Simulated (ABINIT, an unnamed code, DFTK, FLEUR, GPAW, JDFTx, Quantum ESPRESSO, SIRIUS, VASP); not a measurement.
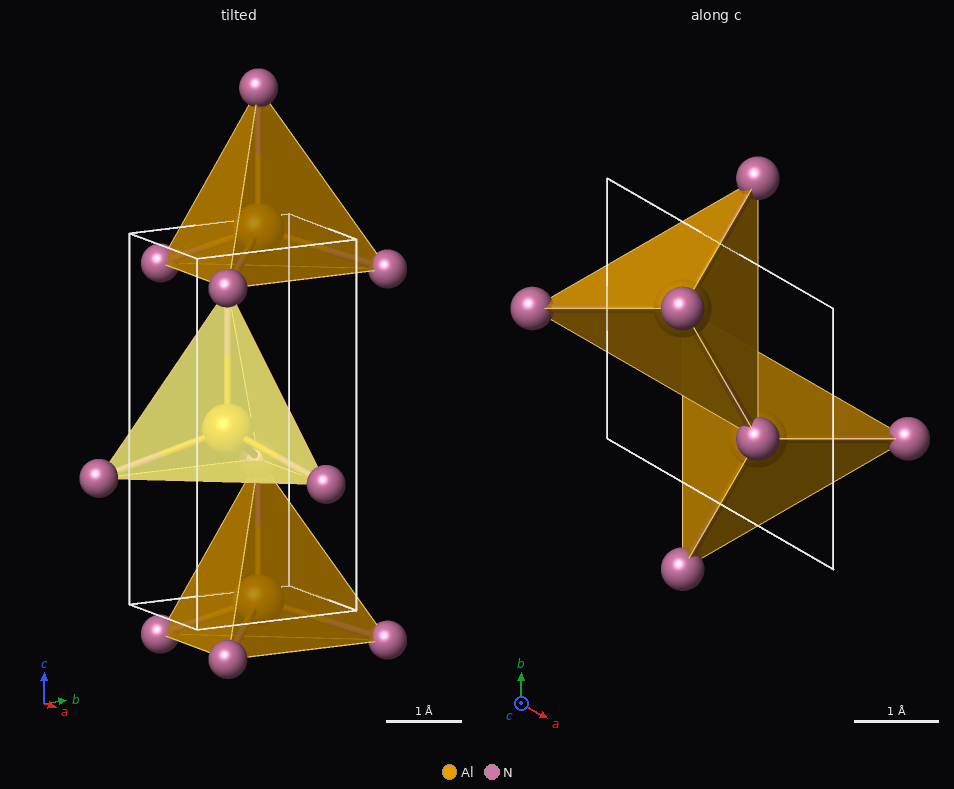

AlN, wurtzite, space group P6₃mc (No. 186), a = 3.113 Å, b = 3.113 Å, c = 4.981 Å, α = 90.00°, β = 90.00°, γ = 120.00°. Polyhedral representation of a periodic structure, projected slightly off an axis and along the c axis. The frame is the conventional unit cell; atoms at its boundary are shown with their periodic copies. Some neighbours outside the box are added. The cell is a structure as deposited in the Crystallography Open Database.

One fixed geometry in nine programs or potential sets. Alike in all runs: functional PBE; k mesh 10 × 10 × 6 on the run's cell of 4 atoms; occupations fermi-dirac, width 0.05 eV; no spin polarisation; no spin-orbit coupling. A dash marks a pressure that wasn't computed or isn't reliable.

| program | gap (eV) | pressure (GPa) |
| --- | --- | --- |
| FLEUR (all-electron) | 4.22 | - |
| DFTK (PseudoDojo 0.4.1 standard) | 4.22 | 3.4 |
| JDFTx (PseudoDojo 0.5 standard) | ? | ? |
| SIRIUS (PseudoDojo 0.4.1 standard) | 4.22 | 3.4 |
| Quantum ESPRESSO (SSSP 1.3 efficiency) | 4.23 | 3.8 |
| VASP (PBE potentials, release 64 Al, N) | 4.22 | 3.5 |
| ABINIT (JTH PAW PBE v2.0) | 4.20 | 4.2 |
| unnamed code (unnamed-code PAW soft_1) | 4.21 | 3.6 |
| GPAW (PAW data 1.2.1) | 4.23 | 4.6 |

> What does JDFTx (PseudoDojo 0.5 standard) give?

A gap of 4.22 eV and a pressure of 3.4 GPa. The other rows span 4.20 to 4.23 eV and 3.4 to 4.6 GPa.

> Is this cell larger or smaller than the equilibrium cell of this functional?

Smaller: all pressures given are positive (3.4 to 4.6 GPa), so its volume would grow.

Gaps are the least found on the k-mesh, which can miss the band edges. Plane-wave pressures hold the error of each finite cutoff.

Notes on single rows: JDFTx (PseudoDojo 0.5 standard): the empty levels aren't tightly converged.

Run times:

|  | FLEUR | DFTK | JDFTx | SIRIUS | Quantum ESPRESSO | VASP | ABINIT | unnamed code | GPAW |
| --- | --- | --- | --- | --- | --- | --- | --- | --- | --- |
| wall time | - | - | - | - | - | - | - | 1.6 s | - |
| run on | 1 thread | 1 thread | 1 thread | 1 thread | 1 thread | 1 core | 1 thread | 1 thread | 1 thread |
| processor | Arm Neoverse V1 | Intel Xeon Platinum 8259CL (Skylake/Cascade Lake) | Arm Neoverse V1 | Arm Neoverse V2 | Arm Neoverse V2 | Intel Xeon 6975P-C (Granite Rapids) | Arm Neoverse V1 | Intel Xeon at 2.3 GHz | Arm Neoverse V2 |
| launch command | `inpgen -f crystal.txt -profile fastHighL; fleur_MPI` | `julia --threads=1 run.jl` | `jdftx -c 1 -i AlN.in -o AlN.out` | several commands | `OMP_NUM_THREADS=1 pw.x -in pw.in > pw.out` | `mpirun -np 1 vasp_std > vasp.out` | `abinit run.abi > log 2>&1` | `dft run input.yaml --threads 1 --pin off --max-ram 3584MiB --backend cpu --events-out ev --progress --plain --runs-dir out` | `OMP_NUM_THREADS=1 python run.py` |

Each time is that of a single run on a shared host, so it is rough. A time includes anything else that the run computed. The unnamed code was a development build. Quantum ESPRESSO was version 7.5.
